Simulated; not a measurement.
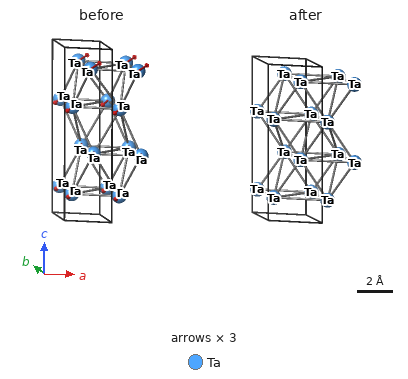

The structure of solid Ta (set up in P1) before (left) and after (right) a relaxation, at one scale. The red arrows give the displacements (the part carried along by the change of the cell is left out), magnified 3 times.

Style: ball-and-stick. Shown: the cell of the calculation, repeated 2 × 2 × 1 with one cell outlined, slightly off an axis.

Case: all atoms moved at random, sigma 0.1 Å for each component, cell strained at random, sigma 0.01; relaxed back.

Level of theory: DFT PBEsol, scalar-relativistic, plane waves, PAW.

Input
```yaml
crystal:
  lattice:
    - [2.8826438776, 0.0112800706, 0.0092818427]
    - [-1.4315531111, 2.4476665041, -0.0105710897]
    - [0.0329674058, -0.0243213103, 10.3151441459]
  atoms:
    - { symbol: Ta, position: [0.7098471327, 0.3710856529, 0.3763423247] }
    - { symbol: Ta, position: [0.6276546625, 0.3160096292, 0.8673223938] }
    - { symbol: Ta, position: [0.325024875, 0.6606387113, 0.1262528942] }
    - { symbol: Ta, position: [0.3374733298, 0.6522660066, 0.6300823873] }
basis:
  ecutwfc: 420
kpoints:
  mp_grid: { grid: [12, 12, 4] }
hamiltonian:
  xc: pbesol
scf:
  occupations: { method: gaussian, width: 0.15 }
output:
  forces: true
  stress: true
  eigenvalues: true
relax:
  adjacent_minimum: "off"
  f_tol: 0.01
  max_steps: 80
  cell: { stress_tol: 0.1 }
```

Launched with:
```bash
dft run input.yaml --threads 1 --pin off --max-ram 2560MiB --backend cpu --events-out ev --progress --plain --runs-dir out
```

Q: Describe what moved and what it gained.

A: The run was cut off at its time limit before the program reported convergence, but its last step already meets the force threshold: the largest component is 0.0042 eV/Å against 0.01 eV/Å. The pressure is within 0.05 GPa of its target. After 8 accepted moves (9 points after the start) the energy has fallen by 1.244 eV per cell of the calculation. Largest force component: 1.3 eV/Å at the start, 0.0042 eV/Å at the end. The pressure goes from −0.67 to −0.05 GPa. The line search rejected the trial step at point 1 of the run, counted from 0. Ta2 moves most relative to the cell: 0.44 Å roughly along [2 3 0]. The volume changes by −3.3 %, with a 2.883 → 3.278 Å (+13.7 %), b unchanged at 2.836 Å, c 10.315 → 9.300 Å (−9.8 %), α 90.4° → 90.0°, β 89.6° → 90.0°, γ 120.1° → 125.3°. Near-neighbour distances that change, for instance: Ta2–Ta3 4.236 → 3.281 Å, Ta2–Ta4 4.102 → 3.280 Å, Ta1–Ta3 4.092 → 3.280 Å, Ta1–Ta4 4.080 → 3.279 Å. New near contacts form: Ta1–Ta4 (4.08 → 3.28 Å). Within 0.06 Å the space group is P1 at the start and Im-3m at the end; at a tighter tolerance it can be lower.
